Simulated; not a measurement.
Input of the run:

```
crystal:
  lattice:
    - [3.7347899716, 0.0, 0.0]
    - [0.0, 3.7347899716, 0.0]
    - [0.0, 0.0, 10.1754099133]
  atoms:
    - { symbol: Hf, position: [0.0, 0.5, 0.2086934177] }
    - { symbol: Hf, position: [0.5, 0.0, 0.7913065823] }
    - { symbol: Ge, position: [0.0, 0.0, 0.0] }
    - { symbol: Ge, position: [0.5, 0.5, 0.0] }
    - { symbol: Te, position: [0.0, 0.5, 0.660301658] }
    - { symbol: Te, position: [0.5, 0.0, 0.339698342] }
basis:
  ecutwfc: 500
kpoints:
  mp_grid: { grid: [10, 10, 4] }
  band_path:
    path:
      - [[0.0, 0.0, 0.0], [0.0, 0.5, 0.0], [0.5, 0.5, 0.0], [0.0, 0.0, 0.0], [0.0, 0.0, 0.5], [0.0, 0.5, 0.5], [0.5, 0.5, 0.5], [0.0, 0.0, 0.5]]
      - [[0.0, 0.5, 0.0], [0.0, 0.5, 0.5]]
      - [[0.5, 0.5, 0.0], [0.5, 0.5, 0.5]]
    npoints: 14
hamiltonian:
  xc: r2scan
scf:
  occupations: { method: gaussian, width: 0.1 }
  n_extra_bands: 15
output:
  forces: true
  stress: true
  eigenvalues: true
  populations: true
  dos: { projected: true, de: 0.02, nscf_kmesh: { grid: [15, 15, 6] } }
  bader: true
  write_density: true
  write_potential: true
  elf: true
  volumetric_format: npy
```

Launched with:
```bash
dft run input.yaml --threads 1 --pin off --max-ram 2560MiB --backend cpu --events-out ev --progress --plain --runs-dir out
```

What Bader charges does it give?

The Bader charges are Hf +1.67 e, Ge −0.69 e and Te −0.98 e. Summed over the cell, Hf gives up most (3.3 e) and Te takes most (2.0 e).

Spin-orbit coupling is left out, which matters for Hf.

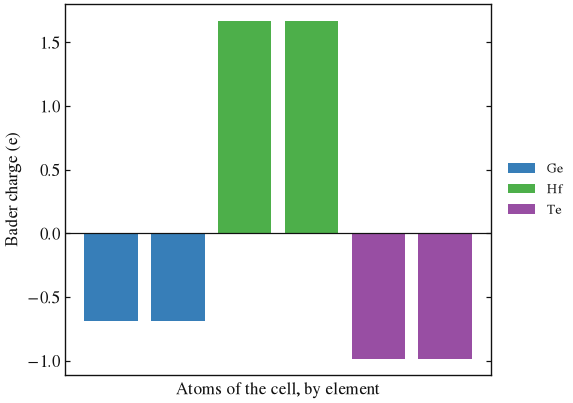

Bader charges of the atoms (positive: electrons lost).

Timing: the r2SCAN single point behind this (6 atoms in its input) took 4.8 min of wall time on one thread of Arm Neoverse V2, with a peak memory of 1.4 GiB. The host was shared with other jobs. The program was a development build.
